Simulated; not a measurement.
## Geometry relaxation, with input and output: Ni$_{2}$Si (part 2 of 2)

The same run, continued: Ni$_{2}$Si (Pnma, 12 atoms in the cell); DFT PBE, scalar-relativistic, plane waves, PAW, no spin polarisation; cutoff 420 eV, 8×10×6 k-mesh, Gaussian smearing of 0.1 eV. The structure derives from an entry of the Crystallography Open Database. It belongs to a series of runs on one base structure; here: volume × 0.97, shape and atoms relaxed.

Geometry of the input (Å; fractional positions):
```
4.9713  0.0000  0.0000
0.0000  3.6922  0.0000
0.0000  0.0000  7.0051
Si 0.2868  0.7500  0.6147
Si 0.7132  0.2500  0.3853
Si 0.2132  0.2500  0.1147
Si 0.7868  0.7500  0.8853
Ni 0.9594  0.7500  0.2038
Ni 0.0406  0.2500  0.7962
Ni 0.5406  0.2500  0.7038
Ni 0.4594  0.7500  0.2962
Ni 0.8306  0.7500  0.5603
Ni 0.1694  0.2500  0.4397
Ni 0.6694  0.2500  0.0603
Ni 0.3306  0.7500  0.9397
```

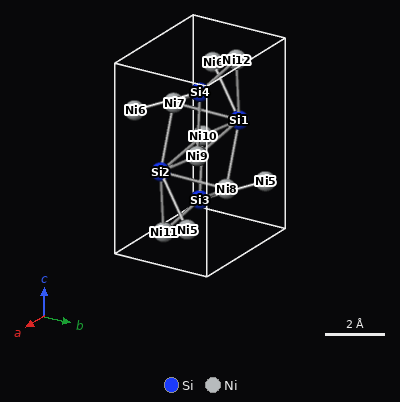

The geometry at step 3 of the log (ball-and-stick view of the cell of the calculation, seen at an oblique angle; atoms are numbered from 1 in the order of the input).

**Output, continued**
```
SCF iter   1: F=—  HF=-49267.511880 eV  |F-HF|=—  |Δ(HF+E_count)|=         —  Δρ=2.38e-4  dr2=1.52e-6  ethr=3.49e-7  ⟨swp⟩=3.0  Hψ=70127  notcnv=0
preconditioner: auto → Kerker (q_TF=auto, 2.830 Å⁻¹)  [metal: Δε(μ)=0.001 eV  Ē_g=7.372 eV  σ=0.100 eV  W_gap=0.00  n_scr=52 (ndim 8)  ℏωp=32.1 eV  f_vac=0.000  D(μ)=6.38/eV (n_scr^D=56)]
SCF iter   2: F=—  HF=-49267.511894 eV  |F-HF|=—  |Δ(HF+E_count)|=   1.44e-5  Δρ=1.21e-4  dr2=3.96e-7  ethr=9.51e-10  ⟨swp⟩=2.0  Hψ=20523  notcnv=0
SCF iter   3: F=—  HF=-49267.511928 eV  |F-HF|=—  |Δ(HF+E_count)|=   3.36e-5  Δρ=3.40e-6  dr2=5.97e-9  ethr=2.48e-10  ⟨swp⟩=1.0  Hψ=11520  notcnv=0
iter 4 did not close the SCF: its close was put off for the readings that it lacked (scf_convergence_deferred on its scf_iter line)
SCF iter   4: F=-49267.511928 eV  HF=-49267.511928 eV  |F-HF|=0.00e0  |Δ(HF+E_count)|=   4.19e-9  Δρ=4.66e-7  dr2=1.49e-10  ethr=3.73e-12  ⟨swp⟩=2.0  Hψ=18561  notcnv=0
iter 5 did not close the SCF: its close was put off for the readings that it lacked (scf_convergence_deferred on its scf_iter line)
SCF iter   5: F=-49267.511928 eV  HF=-49267.511928 eV  |F-HF|=2.91e-11  |Δ(HF+E_count)|=  4.37e-11  Δρ=2.16e-7  dr2=4.79e-11  ethr=1.00e-12  ⟨swp⟩=1.0  Hψ=11521  notcnv=0
iter 6 did not close the SCF: its close was put off for the readings that it lacked (scf_convergence_deferred on its scf_iter line)
SCF iter   6: F=-49267.511928 eV  HF=-49267.511928 eV  |F-HF|=3.64e-11  |Δ(HF+E_count)|=  2.18e-11  Δρ=3.75e-8  dr2=1.66e-12  ethr=1.00e-12  ⟨swp⟩=1.0  Hψ=11520  notcnv=0
iter 7 did not close the SCF: its close was put off for the readings that it lacked (scf_convergence_deferred on its scf_iter line)
SCF iter   7: F=-49267.511928 eV  HF=-49267.511928 eV  |F-HF|=1.46e-11  |Δ(HF+E_count)|=  7.28e-12  Δρ=1.55e-8  dr2=2.54e-13  ethr=1.00e-12  ⟨swp⟩=1.0  Hψ=11520  notcnv=0
SCF iter   8: F=-49267.511928 eV  HF=-49267.511928 eV  |F-HF|=7.28e-12  |Δ(HF+E_count)|=    0.00e0  Δρ=5.99e-9  dr2=2.85e-14  ethr=1.00e-12  ⟨swp⟩=3.1  Hψ=42781  notcnv=0
SCF 5 converged in 8 iterations: F = -49267.511928 eV  dr2 = 2.85e-14
relax step   5: F+E_penalty+E_count = -49267.51192758 eV  Δ(F+E_penalty+E_count) = +1.390e-5 eV  max|allowed force component| = 7.726e-3 eV/Å  Δτ_max = 0.0000 Å  P = +6.135 GPa  Ω = 128.580 Å³  fix = [volume]  reactions: volume +6.135 GPa  stress off target by 7.42e-2 GPa on what of the cell is left free  SCF on the basis re-selected at this cell (its energy is not comparable with the rows above)  (8 SCF iters)
basis re-selected at this cell: Δ(F+E_penalty+E_count) = +1.390e-5 eV, ΔP = +0.000 GPa vs the last step (what re-selecting the basis moved, of the pressure what is left beyond the Pulay correction that the steps carried, after the strain that the cell walked since its last selection, with what the two solves' SCF thresholds leave and, on support functions, any second-order correction that the steps lacked; it is no measure of the basis error at this ecutwfc). This SCF's stress stands 7.42e-2 GPa from its target on what of the cell is left free (relax.cell.stress_tol is 1.00e-1 GPa) and its largest allowed force component is 7.73e-3 eV/Å (relax.f_tol is 1.00e-2 eV/Å): within both
SCF converged after 8 iterations
Free energy (F): -49267.511928 eV
Harris-Foulkes:  -49267.511928 eV  (|F-HF|=7.28e-12)
Internal energy: -49267.480010 eV  (E = F + TS)
E sigma→0 (E₀):  -49267.495969 eV
Entropy (-TS):   -0.031918 eV (-2.660 meV/atom)
Fermi energy:    17.637048 eV
--- Per-component energies (eV) ---
  E_band       = -2239.291172
  E_kinetic    = 2462.920384
  E_local      = -31521.674818  (includes V_loc(G=0)·N_el)
  E_nonlocal   = 5195.632429
  E_hartree    = 13474.475353
  E_xc         = -914.461123
  E_vxc        = -1082.723265  (∫ρ·V_xc dr)
  E_paw        = -15104.921584  (= ΣΔE_a)
  E_vpaw       = -4242.400745  (= ΣTr[D̂ρ^β])
  E_aug_tail   = 0.004123  (compensation charges beyond the density's cutoff)
  E_ewald      = -22859.454775
  E_smearing   = -0.031918  (= −TS)
  E_closure    = 0.000000  (closes the sum)
  Σ components = -49267.511928   (vs F -49267.511928, Δ=0.00e0)
--- Forces (eV/Å), atoms counted from 1 ---
  atom   1  Si     0.00476758     0.00000000    -0.00100212
  atom   2  Si    -0.00476758    -0.00000000     0.00100212
  atom   3  Si    -0.00476758    -0.00000000    -0.00100212
  atom   4  Si     0.00476758     0.00000000     0.00100212
  atom   5  Ni    -0.00223701     0.00000000    -0.00196762
  atom   6  Ni     0.00223701    -0.00000000     0.00196762
  atom   7  Ni     0.00223701     0.00000000    -0.00196762
  atom   8  Ni    -0.00223701    -0.00000000     0.00196762
  atom   9  Ni     0.00359821     0.00000000    -0.00772602
  atom  10  Ni    -0.00359821    -0.00000000     0.00772602
  atom  11  Ni    -0.00359821     0.00000000    -0.00772602
  atom  12  Ni     0.00359821     0.00000000     0.00772602
  max |Σ_I F_I| component: 1.56e-17 eV/Å
--- Stress (GPa, compression-positive) ---
        6.206283      -0.000000      -0.000000
       -0.000000       6.061188       0.000000
       -0.000000       0.000000       6.138570
  P = ⅓ Tr σ = 6.1353 GPa (61.353 kbar)
--- Band table (eV; the first three rows and the last of 120) ---
  k-point 0: bands = ["-85.9834", "-85.9828", "-85.9780", "-85.9780", "-85.8306", "-85.8301", "-85.8221", "-85.8221", "-46.4589", "-46.4558", "-46.4546", "-46.4497", "-46.4175", "-46.4045", "-46.3894", "-46.3785", "-46.3623", "-46.3595", "-46.3334", "-46.3307", "-46.3126", "-46.3113", "-46.3093", "-46.3085", "-46.2599", "-46.2547", "-46.2158", "-46.2146", "-46.1873", "-46.1795", "-46.1394", "-46.1387", "4.7696", "7.3662", "7.4584", "9.3741", "10.8834", "11.3411", "12.0769", "12.4195", "12.7342", "12.9580", "13.0640", "13.1208", "13.3856", "13.4424", "13.6128", "13.6951", "14.0374", "14.1126", "14.2194", "14.3146", "14.4037", "14.4436", "14.8142", "14.9566", "15.0000", "15.1469", "15.2736", "15.3349", "15.3995", "15.4210", "15.5990", "15.6796", "15.6838", "15.7274", "15.7298", "15.8803", "15.9666", "15.9869", "16.0358", "16.2357", "16.2558", "16.4017", "16.4134", "16.5176", "16.6706", "16.6936", "17.0313", "17.4785", "18.3588", "18.5700", "19.4071", "19.9737", "20.1026", "20.5526", "21.1941", "21.1993", "21.8977", "22.3158", "22.8172", "23.0039", "23.8592", "23.9566", "24.2531", "25.4487"]
  k-point 1: bands = ["-85.9833", "-85.9828", "-85.9780", "-85.9780", "-85.8305", "-85.8301", "-85.8221", "-85.8221", "-46.4589", "-46.4566", "-46.4537", "-46.4499", "-46.4168", "-46.4059", "-46.3881", "-46.3790", "-46.3621", "-46.3598", "-46.3332", "-46.3308", "-46.3125", "-46.3114", "-46.3093", "-46.3086", "-46.2595", "-46.2550", "-46.2157", "-46.2147", "-46.1868", "-46.1800", "-46.1393", "-46.1387", "4.8513", "6.6800", "8.1542", "9.3778", "10.9134", "11.4077", "11.8712", "12.3945", "12.7668", "12.7900", "13.1194", "13.3056", "13.3523", "13.4232", "13.5617", "13.7514", "14.0189", "14.0916", "14.1250", "14.2541", "14.4438", "14.5978", "14.7667", "14.9139", "14.9210", "15.1129", "15.3260", "15.3784", "15.3795", "15.3857", "15.6593", "15.6836", "15.7146", "15.7630", "15.8340", "15.8749", "15.9616", "16.0132", "16.0475", "16.2532", "16.2539", "16.3672", "16.4504", "16.5129", "16.6600", "16.8665", "16.9558", "17.4387", "18.2410", "18.5019", "18.9049", "19.4124", "20.9134", "21.1438", "21.1948", "21.2160", "21.7685", "22.3226", "22.5939", "23.2721", "23.8464", "24.0849", "24.2696", "25.2314"]
  k-point 2: bands = ["-85.9832", "-85.9829", "-85.9780", "-85.9780", "-85.8304", "-85.8302", "-85.8221", "-85.8221", "-46.4587", "-46.4575", "-46.4524", "-46.4504", "-46.4150", "-46.4090", "-46.3854", "-46.3804", "-46.3617", "-46.3603", "-46.3326", "-46.3313", "-46.3123", "-46.3117", "-46.3091", "-46.3087", "-46.2586", "-46.2560", "-46.2155", "-46.2149", "-46.1853", "-46.1814", "-46.1392", "-46.1389", "5.0941", "6.0272", "8.7923", "9.3550", "10.9995", "11.5029", "11.6194", "12.2309", "12.7030", "12.8610", "13.0373", "13.1811", "13.4691", "13.5337", "13.5470", "13.8388", "13.9334", "13.9999", "14.0327", "14.1679", "14.5084", "14.6725", "14.7934", "14.8475", "14.9604", "15.0600", "15.3019", "15.3441", "15.4604", "15.4841", "15.6538", "15.6756", "15.7044", "15.8483", "15.8846", "15.9125", "15.9659", "16.1029", "16.1056", "16.2467", "16.3125", "16.3414", "16.4615", "16.6234", "16.6873", "16.7655", "17.2561", "17.3533", "17.5034", "18.5862", "18.8098", "18.9569", "20.8575", "20.9084", "21.6315", "21.8342", "21.8886", "22.3235", "22.7023", "23.9180", "23.9387", "24.2085", "24.4828", "24.7035"]
  k-point 119: bands = ["-85.9804", "-85.9804", "-85.9804", "-85.9804", "-85.8263", "-85.8263", "-85.8263", "-85.8263", "-46.4554", "-46.4554", "-46.4554", "-46.4554", "-46.4008", "-46.4008", "-46.4008", "-46.4008", "-46.3532", "-46.3532", "-46.3532", "-46.3532", "-46.3018", "-46.3018", "-46.3018", "-46.3018", "-46.2321", "-46.2321", "-46.2321", "-46.2321", "-46.1647", "-46.1647", "-46.1647", "-46.1647", "8.3190", "8.3190", "8.3190", "8.3190", "10.3801", "10.3801", "10.3801", "10.3801", "13.1086", "13.1086", "13.1086", "13.1086", "13.5627", "13.5627", "13.5627", "13.5627", "14.1579", "14.1579", "14.1579", "14.1579", "14.5869", "14.5869", "14.5869", "14.5869", "14.9949", "14.9949", "14.9949", "14.9949", "15.3967", "15.3967", "15.3967", "15.3967", "15.6196", "15.6196", "15.6196", "15.6196", "15.8490", "15.8490", "15.8490", "15.8490", "16.1695", "16.1695", "16.1695", "16.1695", "16.9250", "16.9250", "16.9250", "16.9250", "18.1337", "18.1337", "18.1337", "18.1337", "20.2823", "20.2823", "20.2823", "20.2823", "23.1576", "23.1576", "23.1576", "23.1576", "24.5581", "24.5581", "24.5581", "24.5581"]
--- Relaxed structure (4 steps of the walk, 4 accepted, 1 SCFs on fresh bases) ---
  F+E_penalty+E_count = -49267.51192758 eV   max|allowed force component| = 7.726e-3 eV/Å   (the final SCF, on the basis selected at the relaxed cell)
  cell:  # Å, volume = 128.5801 Å³
    - [4.937214778623711, -1.7831300328217843e-32, -5.8805352146250335e-33]
    - [-1.3243392218016713e-32, 3.7079037755987816, 1.409003110198366e-18]
    - [-8.28622271142992e-33, 2.6732247412334924e-18, 7.023658466310399]
  atoms:
    - { symbol: Si, position: [0.29092253582573996, 0.75, 0.6134670504266299] }
    - { symbol: Si, position: [0.7090774641742601, 0.25, 0.38653294957337025] }
    - { symbol: Si, position: [0.2090774641742601, 0.25, 0.11346705042662969] }
    - { symbol: Si, position: [0.7909225358257399, 0.75, 0.8865329495733703] }
    - { symbol: Ni, position: [0.9582150449283209, 0.75, 0.20671608163012928] }
    - { symbol: Ni, position: [0.041784955071678925, 0.25, 0.7932839183698709] }
    - { symbol: Ni, position: [0.5417849550716789, 0.25, 0.7067160816301292] }
    - { symbol: Ni, position: [0.4582150449283211, 0.75, 0.29328391836987067] }
    - { symbol: Ni, position: [0.8289011120782991, 0.75, 0.56059218170479] }
    - { symbol: Ni, position: [0.17109888792170083, 0.25, 0.4394078182952101] }
    - { symbol: Ni, position: [0.671098887921701, 0.25, 0.06059218170478991] }
    - { symbol: Ni, position: [0.32890111207829925, 0.75, 0.9394078182952101] }
```

**Trajectory as extended XYZ (Å, eV, eV/Å), 5 frames, from step=1 to step=5**
```
12
Lattice="4.9713 0.0000 0.0000 0.0000 3.6922 0.0000 0.0000 0.0000 7.0051" Properties=species:S:1:pos:R:3:forces:R:3 step=1 energy=-49267.50520 pressure_GPa=6.68
Si    1.4257    2.7692    4.3061    0.0466   0.0000   0.0028
Si    3.5457    0.9231    2.6990   -0.0466   0.0000  -0.0028
Si    1.0600    0.9231    0.8036   -0.0466   0.0000   0.0028
Si    3.9113    2.7692    6.2015    0.0466   0.0000  -0.0028
Ni    4.7695    2.7692    1.4279   -0.0249   0.0000   0.0658
Ni    0.2019    0.9231    5.5771    0.0249   0.0000  -0.0658
Ni    2.6875    0.9231    4.9305    0.0249   0.0000   0.0658
Ni    2.2838    2.7692    2.0746   -0.0249   0.0000  -0.0658
Ni    4.1291    2.7692    3.9249   -0.0149   0.0000   0.0014
Ni    0.8422    0.9231    3.0801    0.0149   0.0000  -0.0014
Ni    3.3279    0.9231    0.4224    0.0149   0.0000   0.0014
Ni    1.6434    2.7692    6.5827   -0.0149   0.0000  -0.0014
12
Lattice="4.9656 0.0000 0.0000 0.0000 3.6955 0.0000 0.0000 0.0000 7.0070" Properties=species:S:1:pos:R:3:forces:R:3 step=2 energy=-49267.50738 pressure_GPa=6.58
Si    1.4274    2.7716    4.3065    0.0442   0.0000  -0.0031
Si    3.5382    0.9239    2.7004   -0.0442   0.0000   0.0031
Si    1.0554    0.9239    0.8031   -0.0442   0.0000  -0.0031
Si    3.9102    2.7716    6.2039    0.0442   0.0000   0.0031
Ni    4.7617    2.7716    1.4317   -0.0147   0.0000   0.0475
Ni    0.2039    0.9239    5.5753    0.0147   0.0000  -0.0475
Ni    2.6867    0.9239    4.9352    0.0147   0.0000   0.0475
Ni    2.2789    2.7716    2.0718   -0.0147   0.0000  -0.0475
Ni    4.1237    2.7716    3.9260   -0.0191   0.0000  -0.0020
Ni    0.8418    0.9239    3.0809    0.0191   0.0000   0.0020
Ni    3.3246    0.9239    0.4225    0.0191   0.0000  -0.0020
Ni    1.6409    2.7716    6.5844   -0.0191   0.0000   0.0020
12
Lattice="4.9367 0.0000 0.0000 0.0000 3.7042 0.0000 0.0000 0.0000 7.0315" Properties=species:S:1:pos:R:3:forces:R:3 step=3 energy=-49267.51152 pressure_GPa=6.10
Si    1.4416    2.7781    4.3139   -0.0263   0.0000   0.0205
Si    3.4951    0.9260    2.7176    0.0263   0.0000  -0.0205
Si    1.0268    0.9260    0.7982    0.0263   0.0000   0.0205
Si    3.9099    2.7781    6.2333   -0.0263   0.0000  -0.0205
Ni    4.7271    2.7781    1.4529   -0.0021   0.0000   0.0132
Ni    0.2096    0.9260    5.5786    0.0021   0.0000  -0.0132
Ni    2.6779    0.9260    4.9686    0.0021   0.0000   0.0132
Ni    2.2587    2.7781    2.0629   -0.0021   0.0000  -0.0132
Ni    4.0930    2.7781    3.9385    0.0151   0.0000   0.0273
Ni    0.8437    0.9260    3.0930   -0.0151   0.0000  -0.0273
Ni    3.3120    0.9260    0.4227   -0.0151   0.0000   0.0273
Ni    1.6247    2.7781    6.6088    0.0151   0.0000  -0.0273
12
Lattice="4.9372 0.0000 0.0000 0.0000 3.7079 0.0000 0.0000 0.0000 7.0237" Properties=species:S:1:pos:R:3:forces:R:3 step=4 energy=-49267.51194 pressure_GPa=6.14
Si    1.4363    2.7809    4.3088    0.0047   0.0000  -0.0010
Si    3.5009    0.9270    2.7149   -0.0047   0.0000   0.0010
Si    1.0323    0.9270    0.7970   -0.0047   0.0000  -0.0010
Si    3.9050    2.7809    6.2267    0.0047   0.0000   0.0010
Ni    4.7309    2.7809    1.4519   -0.0023   0.0000  -0.0019
Ni    0.2063    0.9270    5.5718    0.0023   0.0000   0.0019
Ni    2.6749    0.9270    4.9637    0.0023   0.0000  -0.0019
Ni    2.2623    2.7809    2.0599   -0.0023   0.0000   0.0019
Ni    4.0925    2.7809    3.9374    0.0037   0.0000  -0.0077
Ni    0.8448    0.9270    3.0863   -0.0037   0.0000   0.0077
Ni    3.3134    0.9270    0.4256   -0.0037   0.0000  -0.0077
Ni    1.6239    2.7809    6.5981    0.0037   0.0000   0.0077
12
Lattice="4.9372 0.0000 0.0000 0.0000 3.7079 0.0000 0.0000 0.0000 7.0237" Properties=species:S:1:pos:R:3:forces:R:3 step=5 energy=-49267.51193 pressure_GPa=6.14
Si    1.4363    2.7809    4.3088    0.0048   0.0000  -0.0010
Si    3.5009    0.9270    2.7149   -0.0048   0.0000   0.0010
Si    1.0323    0.9270    0.7970   -0.0048   0.0000  -0.0010
Si    3.9050    2.7809    6.2267    0.0048   0.0000   0.0010
Ni    4.7309    2.7809    1.4519   -0.0022   0.0000  -0.0020
Ni    0.2063    0.9270    5.5718    0.0022   0.0000   0.0020
Ni    2.6749    0.9270    4.9637    0.0022   0.0000  -0.0020
Ni    2.2623    2.7809    2.0599   -0.0022   0.0000   0.0020
Ni    4.0925    2.7809    3.9374    0.0036   0.0000  -0.0077
Ni    0.8448    0.9270    3.0863   -0.0036   0.0000   0.0077
Ni    3.3134    0.9270    0.4256   -0.0036   0.0000  -0.0077
Ni    1.6239    2.7809    6.5981    0.0036   0.0000   0.0077
```

**Summary**

| quantity | value |
| --- | --- |
| outcome | converged |
| space group (tolerance 0.01 Å) | Pnma (62) |
| electrons treated | 160 |
| free energy | −49267.5119 eV |
| Fermi energy | 17.637 eV |
| gap on the k-point mesh | none (metallic) |
| pressure | 6.14 GPa |
| final volume | 128.58 Å³ |
| largest force (length of the vector) at the end | 0.009 eV/Å |
| final cell | a = 4.937 Å, b = 3.708 Å, c = 7.024 Å, α = 90.00°, β = 90.00°, γ = 90.00° |
| hardware | 4 threads of Intel Xeon @ 2.70GHz, 189 GiB of memory available, shared host |
| wall time | 2.2 min (CPU time 8.6 min) |
| peak memory | 1.4 GiB |

**Remarks**

The run has no spin polarisation, so a magnetic state may lie lower. The cell is under a pressure of 6.1 GPa at this level, so it is not at its volume of zero pressure.
